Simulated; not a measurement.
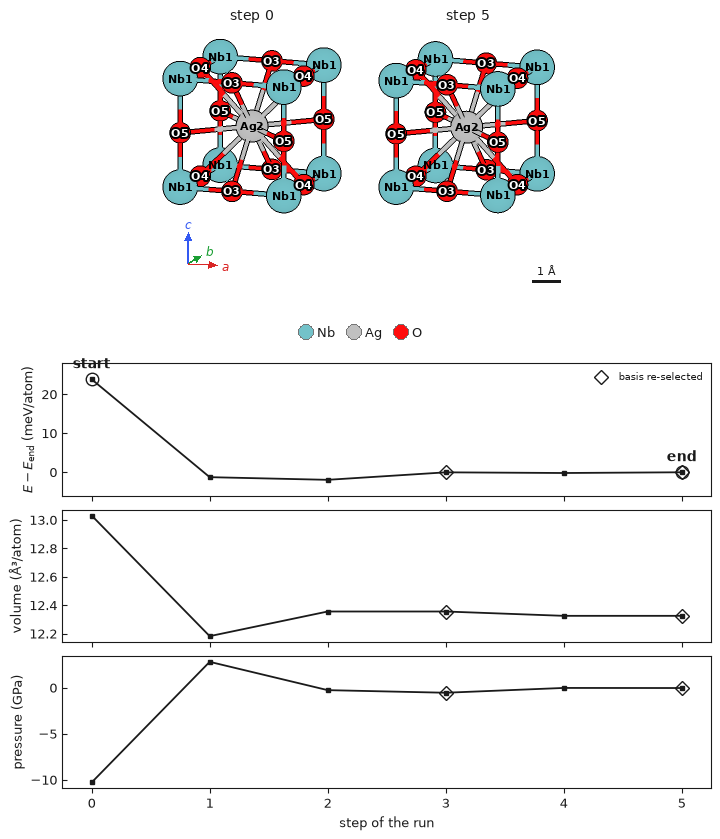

First and last geometry of a relaxation of solid NbAgO3 (set up in Pm-3m) (coarse preliminary run), with the history of the run. A ball-and-stick model of the cell of the calculation, seen slightly off an axis.

All numbers below come from an electronic-structure code, DFT PBEsol, scalar-relativistic, plane waves, PAW.

Input file:
```yaml
crystal:
  lattice:
    - [4.023986, 0.0, 0.0]
    - [0.0, 4.023986, 0.0]
    - [0.0, 0.0, 4.023986]
  atoms:
    - { symbol: Nb, position: [0.0, 0.0, 0.0] }
    - { symbol: Ag, position: [0.5, 0.5, 0.5] }
    - { symbol: O, position: [0.5, 0.0, 0.0] }
    - { symbol: O, position: [0.0, 0.5, 0.0] }
    - { symbol: O, position: [0.0, 0.0, 0.5] }
basis:
  ecutwfc: 420
kpoints:
  mp_grid: { grid: [6, 6, 6] }
hamiltonian:
  xc: pbesol
scf:
  occupations: { method: gaussian, width: 0.1 }
output:
  forces: true
  stress: true
  eigenvalues: true
relax:
  adjacent_minimum: "off"
  f_tol: 0.05
  max_steps: 80
  cell: { stress_tol: 0.5 }
```

Command:
```bash
dft run input.yaml --threads 2 --pin off --max-ram 5120MiB --backend cpu --events-out ev --progress --plain --runs-dir out
```

### Did the run converge, and what did it change?

It converged. No atom moves by more than 0.005 Å relative to the cell. The drawn cell changes as follows: a = b = c 4.024 → 3.950 Å (−1.8 %); the volume changes by −5.4 %. Some distances before and after: Ag2–O3 2.845 → 2.793 Å, Nb1–O3 2.012 → 1.975 Å. The space group stays Pm-3m (No. 221). Over 3 accepted moves (5 points after the start) the energy falls by 23.8 meV per atom. All forces vanish by symmetry, so only the cell relaxes. The pressure goes from −10.27 to −0.02 GPa. The SCF was repeated twice at an unchanged geometry on a basis and grid sized afresh for the cell, which shifted the energy by 1.9 meV per atom at most.

| step | E − E(0), meV/atom | pressure, GPa | volume, Å³/atom | note |
| --- | --- | --- | --- | --- |
| 0 | 0.00 | -10.27 | 13.032 |  |
| 1 | -25.10 | 2.82 | 12.183 |  |
| 2 | -25.79 | -0.25 | 12.356 |  |
| 3 | -23.86 | -0.53 | 12.356 | same geometry, new basis |
| 4 | -24.04 | -0.01 | 12.326 |  |
| 5 | -23.85 | -0.02 | 12.326 | same geometry, new basis |

The PBEsol cell relaxation behind this (5 atoms in its input) took 14 s on 2 threads of Arm Neoverse N1, with a peak memory of 0.36 GiB. The host was shared, so the time is rough. The program was a development build.
